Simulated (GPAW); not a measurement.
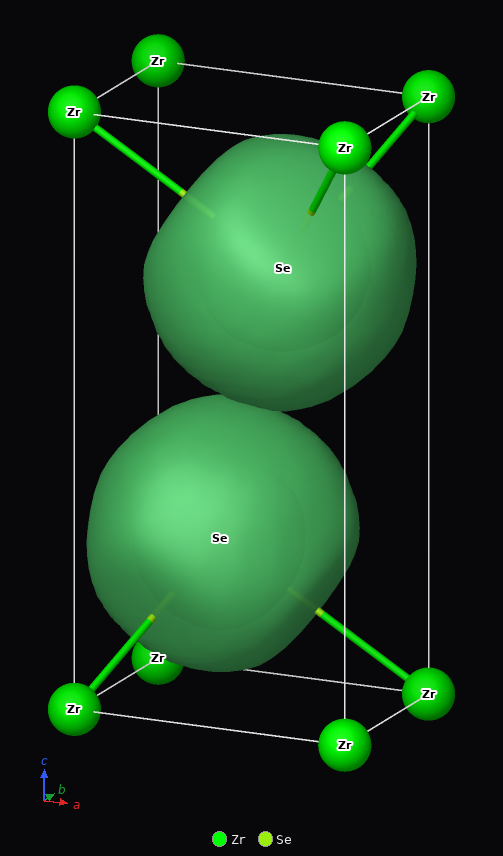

ZrSe2. Isosurface of the ELF at 0.6 (green), seen slightly off an axis. Core shells and regions of very low density are left out. Sticks mark near contacts.

Space group P-3m1.

All numbers below come from Kohn-Sham DFT of a periodic cell, PBE, GPAW PAW data sets (gpaw-data 1.2.1) in GPAW.

Q: What do the ELF domains correspond to?

A: The ELF exceeds this value in two regions wrapped around Se (the valence shell of each), counted in one cell of 3 atoms. Any copies at cell faces, edges or corners count once. Profiles from the grid: Zr–Se (2.68 Å): the ELF is about 0.45 at the midpoint.

Cost: the PBE single point behind this (3 atoms in its input) took 48 s on one thread of Arm Neoverse V1. The host was shared with other jobs, which can slow a run.
